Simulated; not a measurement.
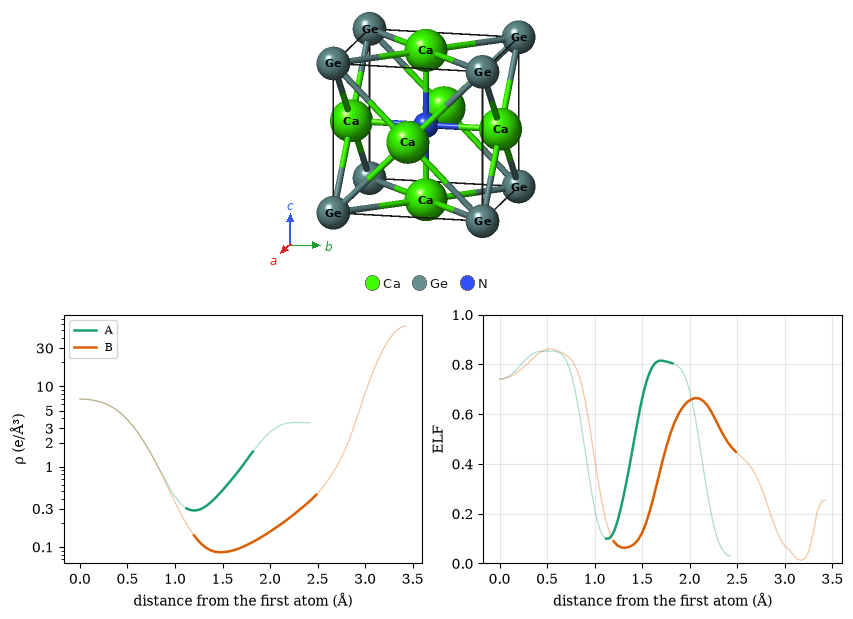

The picture shows: Ca3GeN. Valence charge density (pseudo) and ELF along straight lines between neighbouring atoms. Thin, pale parts lie inside the atomic spheres. The structure is drawn too.

Space group Pm-3m; changed on purpose from its base cell (volume × 1.06); computed pressure about −3 GPa in this cell; computed without spin polarisation.

The calculation used DFT PBEsol, scalar-relativistic, plane waves, PAW.

The density is the valence pseudo-density of a PAW calculation; it isn't the true density close to the nuclei.

Input file:

```
crystal:
  lattice:
    - [4.8480061866, 0.0, 0.0]
    - [0.0, 4.8480061866, 0.0]
    - [0.0, 0.0, 4.8480061866]
  atoms:
    - { symbol: Ca, position: [0.0, 0.5, 0.5] }
    - { symbol: Ca, position: [0.5, 0.0, 0.5] }
    - { symbol: Ca, position: [0.5, 0.5, 0.0] }
    - { symbol: Ge, position: [0.0, 0.0, 0.0] }
    - { symbol: "N", position: [0.5, 0.5, 0.5] }
basis:
  ecutwfc: 420
kpoints:
  mp_grid: { grid: [8, 8, 8] }
hamiltonian:
  xc: pbesol
scf:
  occupations: { method: gaussian, width: 0.1 }
output:
  forces: true
  stress: true
  eigenvalues: true
  write_density: true
  write_potential: true
  elf: true
  volumetric_format: npy
```

Command:

```sh
dft run input.yaml --threads 1 --pin off --max-ram 2560MiB --backend cpu --events-out ev --progress --plain --runs-dir out
```

Below, planes, directions and counts refer to the conventional cell (a = 4.85 Å, b = 4.85 Å, c = 4.85 Å, α = 90.00°, β = 90.00°, γ = 90.00°).

Q: Which curve belongs to which contact (Ca–Ge and Ca–N)? The first atom named is at distance zero.

A: Curve A: Ca–N (2.42 Å): ρ is about 0.29 e/Å³ halfway; the ELF peaks at about 0.80 in the valence shell of N, 0.7 Å from its nucleus, and is about 0.15 at the midpoint: no localised pair shows between them. Curve B: Ca–Ge (3.43 Å): ρ is about 0.1 e/Å³ halfway, with its minimum of 0.09 e/Å³ about 1.5 Å from Ca; the ELF peaks at about 0.65 in the valence shell of Ge, 1.4 Å from its nucleus, and drops to about 0.05 between the two atoms.

Time and hardware: a run of the PBEsol single point behind this (5 atoms in its input) needed 8.4 s on one thread of Arm Neoverse V2, with a peak memory of 0.38 GiB. The host was shared, and the program was a development build.
